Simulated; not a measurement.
WO₂: single-point calculation (part 1 of 4)

System: WO₂ (6 atoms in the cell).
Method: DFT LDA+U+J, scalar-relativistic, plane waves, PAW, U = 5 eV, J = 0.7 eV on W atom 1 d; U = 5 eV, J = 0.7 eV on W atom 2 d, spin-polarised.

The structure derives from an entry of the Crystallography Open Database. It belongs to a series of runs on one base structure; here: from atoms, default search. Figures and captions count atoms from 1; the log counts them from 0 in places.

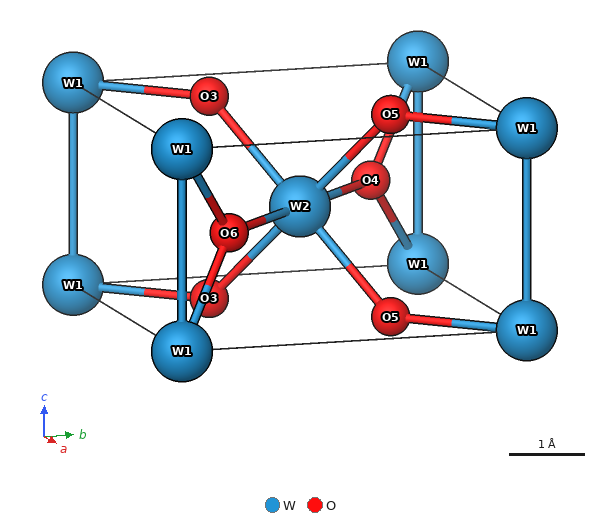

**Figure 1.** The structure (ball-and-stick view of the cell of the calculation, seen slightly off an axis; atoms are numbered from 1 in the order of the input). Near neighbours in the crystal (not all of them lie inside the picture): W has 6 O at 1.95 to 2.06 Å and 2 W at 2.77 Å; O has 3 W at 1.95 to 2.06 Å.

**Input file**
```yaml
crystal:
  lattice:
    - [4.8600002, 0.0, 0.0]
    - [0.0, 4.8600002, 0.0]
    - [0.0, 0.0, 2.77000011]
  atoms:
    - { symbol: W, position: [0.0, 0.0, 0.0], spin: 2.0 }
    - { symbol: W, position: [0.5, 0.5, 0.5], spin: 2.0 }
    - { symbol: O, position: [0.3, 0.3, 0.0] }
    - { symbol: O, position: [0.2, 0.8, 0.5] }
    - { symbol: O, position: [0.7, 0.7, 0.0] }
    - { symbol: O, position: [0.8, 0.2, 0.5] }
basis:
  ecutwfc: 420
  ecutrho_ratio: 4
kpoints:
  mp_grid: { grid: [4, 4, 7] }
hamiltonian:
  xc: lda
  hubbard:
    sites:
      - { site: 0, l: d, u: 5.0, j: 0.7 }
      - { site: 1, l: d, u: 5.0, j: 0.7 }
scf:
  occupations: { method: gaussian, width: 0.05 }
output:
  forces: true
  stress: true
  eigenvalues: true
  populations: true
  hubbard: { sites: [{ site: 0, l: d }, { site: 1, l: d }] }
  write_density: true
  write_potential: true
  elf: true
  volumetric_format: npy
magnetization:
  spin_polarized: true
```

Command:
```bash
dft run input.yaml --threads 4 --pin off --max-ram 6144MiB --backend cpu --events-out ev --progress --plain --runs-dir out
```

**What the program printed**
```
W: projections on atomic orbitals take those of the free atom [Kr 4d10 4f14] 5s2 5p6 5d4 6s2, of charge +0.00 (hamiltonian.pseudopotentials.projection_atoms); the dataset's partial waves leave at most 6.5e-5 of an orbital's norm unspanned inside its sphere
O: projections on atomic orbitals take those of the free atom [He] 2s2 2p4, of charge +0.00 (hamiltonian.pseudopotentials.projection_atoms); the dataset's partial waves leave at most 1.9e-8 of an orbital's norm unspanned inside its sphere
Engine: dft, aarch64-unknown-linux-gnu
Pseudopotentials: kind: paw
Pseudopotential: W, paw, valence charge 14, recommended cutoff 420 eV (normal), W.paw
Pseudopotential: O, paw, valence charge 6, recommended cutoff 420 eV (normal), O.paw
Functional definition: SPW92
  exchange = slater_x
  correlation = pw_c
Crystal: 6 atoms, lattice volume = 65.426 Å³
Basis set: ecut = 420 eV, 1293 PW (Γ)
Bands: 34, of which v1, the nominal top of the filled ones, is band 26 counted from 1 (25 counted from 0)
Symmetry: 16 space group operations
Space group: P42/mnm (ITA 136), of the structure as read, at distance tolerance 4.0e-5 Å
Magnetic group: BNS 136.495 (UNI 1155), of the structure as read, at distance tolerance 4.0e-5 Å
k-points: 24 of 112
Non-local potential: W, projectors of the file, l = 0: 3, l = 1: 2, l = 2: 2, l = 3: 1
Non-local potential: O, projectors of the file, l = 0: 2, l = 1: 2, l = 2: 1
PAW form: soft (Blöchl's): semilocal exchange-correlation on the pseudo side does not see the compensation charge
PAW frozen core: W, regenerated for the run's functional, and the local potential with it (the file was generated under x = pbe(κ = 0.804, μ = 0.2195149727645171), c = pbe(β = 0.06672455060314922))
PAW frozen core: O, regenerated for the run's functional, and the local potential with it (the file was generated under x = pbe(κ = 0.804, μ = 0.2195149727645171), c = pbe(β = 0.06672455060314922))
PAW one-centre angular grid: W, 590 points (default); XC on 64 Gauss nodes
PAW one-centre angular grid: O, 110 points (default); XC on 64 Gauss nodes
Initial density: superposition of atomic densities (chi_scale 0.1, normalization cell, long waves kept (reshape's long-wave potential 0.00 eV rms))
Starting moments: Σ|m| = 4 μB on 2 of 6 sites
Initial wavefunctions: pseudopotential atomic-orbital guess
Functional: x = slater, c = lda
```

Time and hardware: the run behind this (6 atoms in its input) took 77 s on 4 threads of Arm Neoverse V1, with a peak memory of 0.8 GiB. The host was shared, and the program was a development build.
